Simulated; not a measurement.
# Li24SN8F6: geometry relaxation (part 4 of 4)

Li24SN8F6 (slab, 39 atoms in the cell); DFT PBE+D3(BJ), scalar-relativistic, plane waves, PAW, no spin polarisation; cutoff 420 eV, 2×3×1 k-mesh, Gaussian smearing of 0.05 eV. The structure derives from an entry of the Crystallography Open Database. The input holds or restrains some coordinates. Forces given for the steps count only the free coordinates. It belongs to a series of runs on one base structure; here: 1 SF6 a cell, tilted, over a hollow Li-Li site.

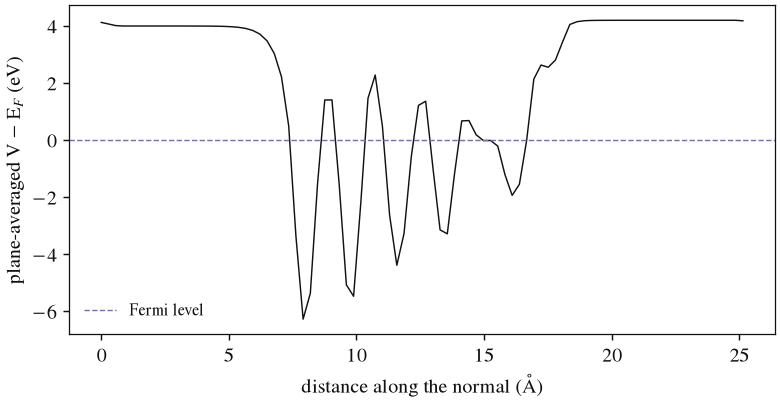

*Plane average of the electrostatic potential energy of an electron across the cell, from the Fermi level.*

The vacuum level lies 4.19 eV above the Fermi level on the upper side and 3.99 eV on the lower.

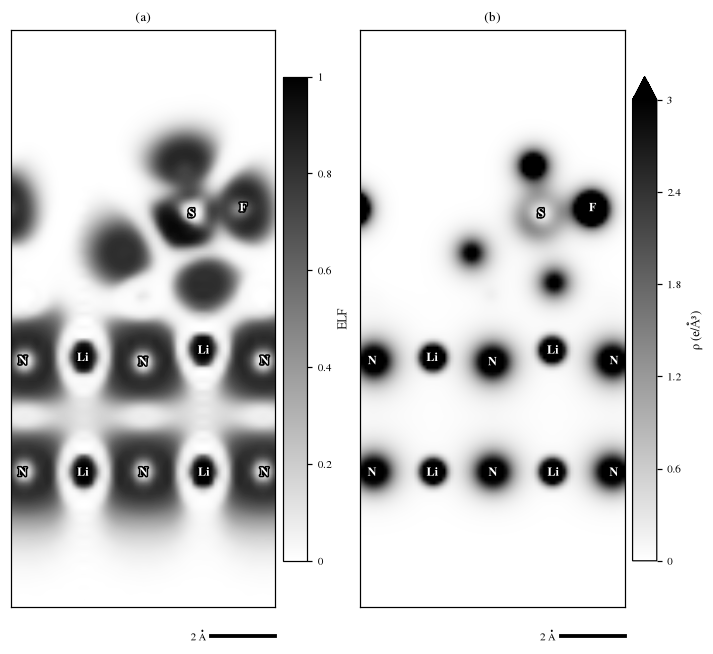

*(a) electron localisation function; (b) valence pseudo-density on the (010) plane of the calculation cell, a cut from vacuum to vacuum.*

Li–N (1.89 Å): ρ is about 0.49 e/Å³ halfway; the ELF is about 0.70 at the midpoint. Li–N (1.89 Å): the density is about 0.49 e/Å³ at the midpoint; the ELF is about 0.70 at the midpoint. Li–N (1.94 Å): the density is about 0.45 e/Å³ at the midpoint; the ELF is about 0.65 at the midpoint. The density dies away to nearly zero in the vacuum. The strong features right at Li lie inside the PAW spheres (semicore, d or f shells) and say nothing about bonding. The fields are those of the smooth PAW valence density.

Run time: the PBE+D3(BJ) relaxation behind this (39 atoms in its input) needed 10 min (wall time) on 4 threads of Intel Xeon Platinum 8488C (Sapphire Rapids), with a peak memory of 2.5 GiB. Launch command: `dft run input.yaml --threads 4 --pin off --max-ram 12288MiB --backend cpu --events-out ev --progress --plain --runs-dir out`. The host was shared, so the time is rough. The program was a development build.
